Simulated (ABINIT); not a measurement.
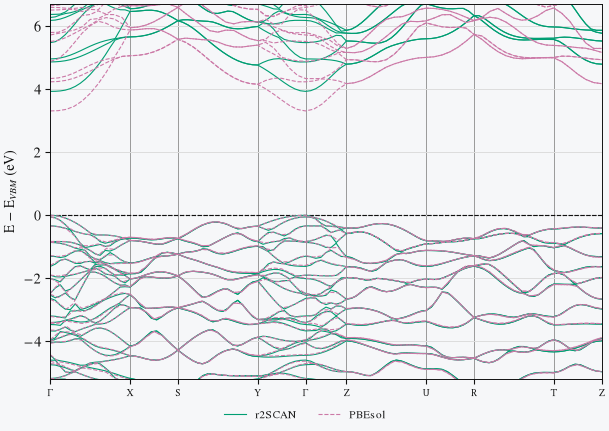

Band structures of HfO$_{2}$, space group Pnma, 12 atoms in the cell (a = 5.56 Å, b = 3.33 Å, c = 6.50 Å, α = 90.00°, β = 90.00°, γ = 90.00°), by two methods on the same cell. Each is counted from its own valence-band top.

Question: What changes from one method to the other?

Answer: r2SCAN gives a gap of 3.93 eV along the path and PBEsol gives a gap of 3.31 eV along the path.

Settings. r2SCAN: JTH PAW PBE v2.0, no spin polarisation, no spin-orbit coupling, 3×5×2 k mesh, 762 eV cutoff, Fermi-Dirac smearing of 0.05 eV (ABINIT). PBEsol: JTH PAW PBE v2.0, no spin polarisation, no spin-orbit coupling, 4×7×3 k mesh, 626 eV cutoff, Fermi-Dirac smearing of 0.05 eV (ABINIT).

In reduced coordinates of the cell that was run, X is (0, −0.5, 0), S is (−0.5, −0.5, 0), Y is (−0.5, 0, 0), Z is (0, 0, −0.5), U is (0, −0.5, −0.5), R is (−0.5, −0.5, −0.5) and T is (−0.5, 0, −0.5). Bands are joined in order of energy. The cell is at −9 GPa in PBEsol and −7 GPa in r2SCAN. The PAW data sets were made with another functional. Spin-orbit coupling is left out, which matters for Hf. LDA, GGA and most meta-GGA functionals understate gaps. The usual form of HfO2 is monoclinic. r2SCAN: the k mesh is coarse, so the values aren't converged.

Wall time of the runs with 12 atoms in the input: PBEsol band structure, 13 min on one thread of AMD EPYC 9R45 (Zen 5); r2SCAN band structure, 34 min on 4 MPI ranks of Intel Xeon Platinum 8488C (Sapphire Rapids). Launch command of the longer: `mpirun --bind-to none -np 4 abinit run.abi > log 2>&1`. This isn't a like-for-like benchmark. The hosts were shared, so the times are rough.
